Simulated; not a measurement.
In2O3

```
CELL_PARAMETERS angstrom
-2.75394 4.76996 0.00000
2.75394 4.76996 0.00000
0.00000 3.17997 -4.85342
ATOMIC_POSITIONS crystal
In 0.35355 0.36086 0.92879
In 0.14352 0.14626 0.57121
In 0.64645 0.63914 0.07121
In 0.85648 0.85374 0.42879
O 0.92033 0.58532 0.25467
O 0.54625 0.26756 0.24205
O 0.24276 0.99581 0.25327
O 0.07967 0.41468 0.74533
O 0.45375 0.73244 0.75795
O 0.75724 0.00419 0.74673
```

Space group P-1; not relaxed (largest force 1.9 eV/Å); computed pressure about 4 GPa in this cell.

These are results of an electronic-structure code, DFT r2SCAN, scalar-relativistic, plane waves, PAW, not measurements.

### What can the converged valence pseudo-density and electron localisation function tell about the bonding?

In–O (2.12 Å): ρ at the midpoint is about 0.55 e/Å³; the ELF peaks at about 0.85 in the valence shell of O, 0.6 Å from its nucleus, and is about 0.15 at the midpoint (no localised pair shows between them).
In–O (2.24 Å): the density is about 0.43 e/Å³ at the midpoint; the ELF peaks at about 0.85 in the valence shell of O, 0.6 Å from its nucleus, and is about 0.15 at the midpoint: no shared electron pair shows on this line.

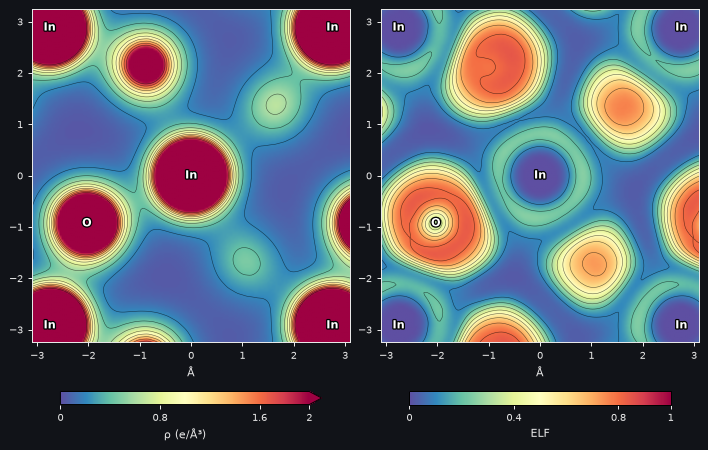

Computed valence pseudo-density and electron localisation function on the (011) plane of the conventional cell, in this order. Atoms just off the plane (O, 0.5 Å away) can leave unmarked features too.

Core electrons are frozen (PAW), and the valence fields are smoothed inside the atomic spheres.

The r2SCAN single point behind this (10 atoms in its input) took 16 s (wall time) on 2 threads of AMD EPYC 9R45 (Zen 5), with a peak memory of 1.3 GiB. Launch command: `dft run input.yaml --threads 2 --pin off --max-ram 5120MiB --backend cpu --events-out ev --progress --plain --runs-dir out`. The host was shared, so the time is rough. The program was a development build.
